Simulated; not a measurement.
# Calculations on Rh

**1. Scan**

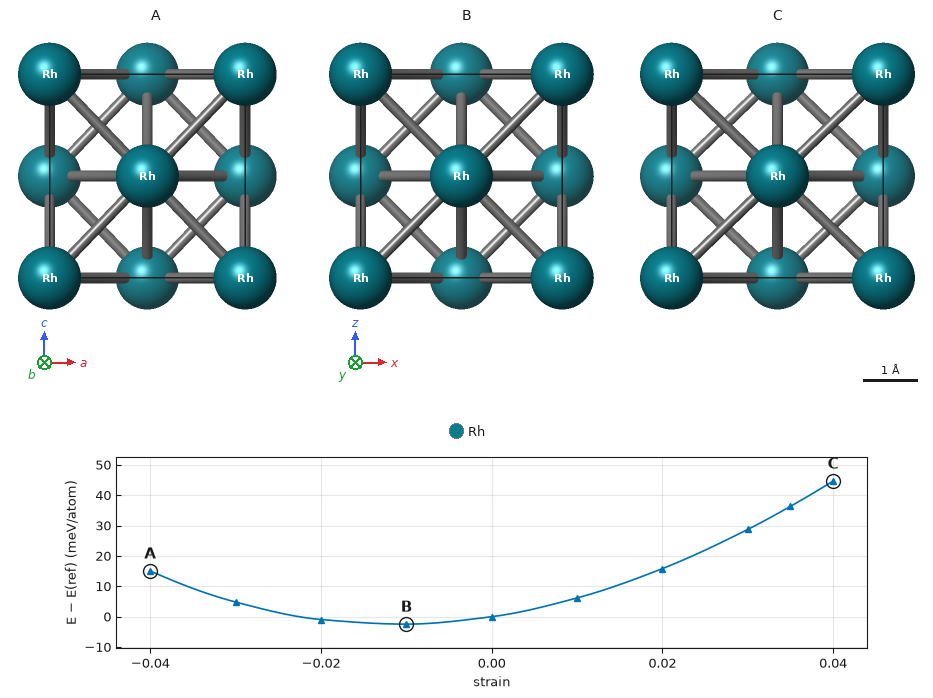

Energy scan for a crystal of Rh (Fm-3m), in which the cell is strained along x alone, with the atoms kept at their fractional coordinates. x, y and z are the Cartesian axes of the input. The lettered frames are marked on the plot. A ball-and-stick model of the conventional cell (4 times the calculation's cell), seen along the b axis. Lengths and directions refer to the drawn axes.

The calculation used DFT PBEsol, scalar-relativistic, plane waves, PAW. Settings: plane-wave cutoff 420 eV; k-point mesh 22 × 22 × 22; occupations gaussian; smearing width 0.15 eV; no spin polarisation. Energies (free energies at the smearing named) are counted from the cell as listed in its source, which wasn't relaxed.

> Read off the main features of the energy profile.

Of the computed points the lowest is at the strain −0.01, −2.4 meV/atom. At the ends of the scan the energy is 15.1 meV/atom (−0.04) and 44.7 meV/atom (0.04). The unrelaxed reference is under a pressure of −5.1 GPa, which tilts the curve. The distortion takes the space group from Fm-3m to I4/mmm. At the strain −0.04 the cell of the drawing goes a 3.803 → 3.651 Å.

**2. Energy map**

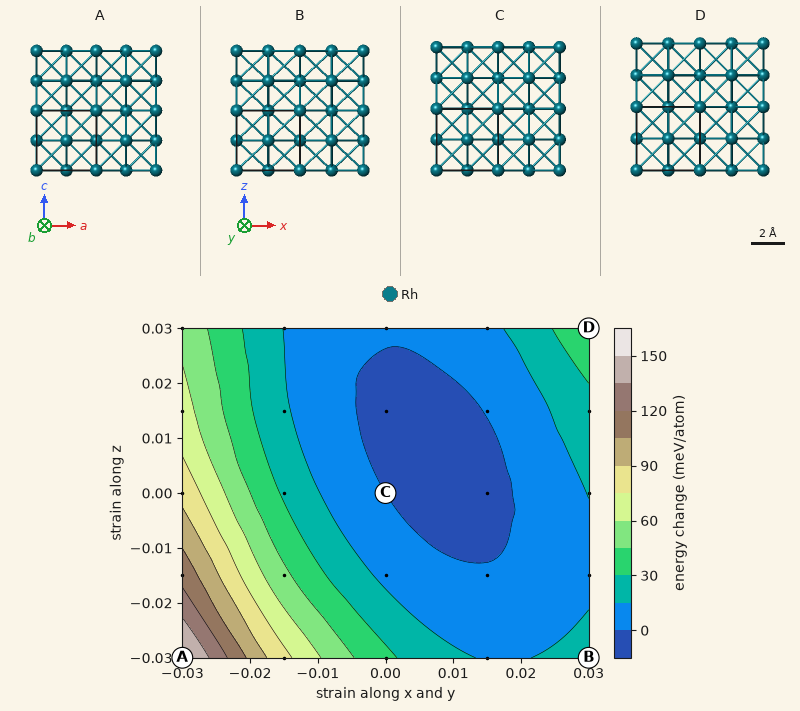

A scan of solid Rh (Fm-3m): the cell is strained equally along x and y and separately along z, with the atoms kept at their fractional coordinates. x, y and z are the Cartesian axes of the input. The map is interpolated between the computed points (dots). The lettered frames are marked on it. The picture is a ball-and-stick view of the conventional cell (4 times the calculation's cell), repeated 2 × 2 × 2 with one cell outlined, seen along the b axis. Lengths and directions refer to the drawn axes.

Computed with DFT PBE, scalar-relativistic, plane waves, PAW. (plane-wave cutoff 420 eV; k-point mesh 22 × 22 × 22; occupations gaussian; smearing width 0.15 eV; no spin polarisation). Energies (free energies at the smearing named) are counted from the cell as listed in its source, which wasn't relaxed.

> Describe the energy landscape.

In pairs of (strain along x and y; strain along z): the lowest computed point lies at (0.000, 0.015) (−3.3 meV/atom), the highest at (−0.030, −0.030) (156.2 meV/atom). The valley is tilted: raising the in-plane strain is made harder by raising the strain along z. Over the ranges scanned the energy rises more along the first axis, the in-plane strain. The pressure runs from −14.5 GPa at (0.030, 0.030) to 38.7 GPa at (−0.030, −0.030). The frames lie at A (−0.030, −0.030): 156.2 meV/atom, B (0.030, −0.030): 18.2 meV/atom, C (0.000, 0.000): 0.0 meV/atom, D (0.030, 0.030): 42.0 meV/atom.

**3. Energy map**

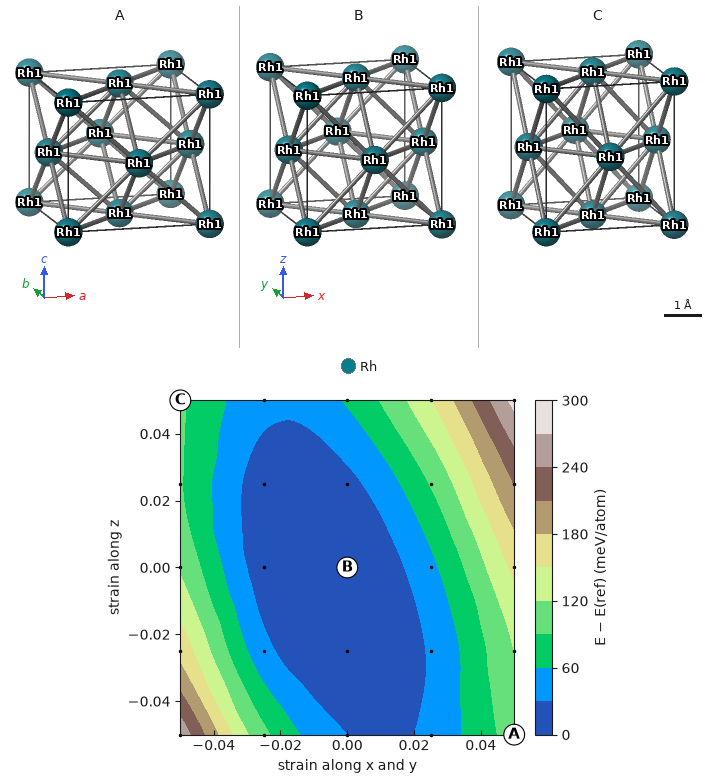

Energy scan for crystalline Rh (Fm-3m), in which the cell is strained equally along x and y and separately along z, with the atoms kept at their fractional coordinates. x, y and z are the Cartesian axes of the input. The map is interpolated between the computed points (dots). The lettered frames are marked on it. The picture is a ball-and-stick view of the conventional cell (4 times the calculation's cell), seen slightly off an axis. Lengths and directions refer to the drawn axes.

Level of theory: DFT PBEsol, scalar-relativistic, plane waves, PAW. (plane-wave cutoff 420 eV; k-point mesh 22 × 22 × 22; occupations gaussian; smearing width 0.15 eV; no spin polarisation). Energies (free energies at the smearing named) are counted from the cell as listed in its source, which wasn't relaxed.

What does the map show?

In pairs of (strain along x and y; strain along z): the lowest computed point lies at (0.000, 0.000) (0.0 meV/atom), the highest at (0.050, 0.050) (279.0 meV/atom). The valley is tilted: raising the in-plane strain is made harder by raising the strain along z. Over the ranges scanned the energy rises more along the first axis, the in-plane strain. The pressure runs from −31.6 GPa at (0.050, 0.050) to 56.5 GPa at (−0.050, −0.050). The frames lie at A (0.050, −0.050): 104.0 meV/atom, B (0.000, 0.000): 0.0 meV/atom, C (−0.050, 0.050): 94.0 meV/atom.

Wall time of the runs, where recorded: PBE single point (25 runs), 1.6 to 5.7 s each; PBEsol single point (31 runs), 2 to 7.4 s each. They ran on one thread of various Arm Neoverse and Intel Xeon processors. Launch command: `dft run input.yaml --threads 1 --pin off --max-ram 2560MiB --backend cpu --events-out ev --progress --plain --runs-dir out`. Each time covers all that its run computed. The hosts were shared, and the program was a development build.
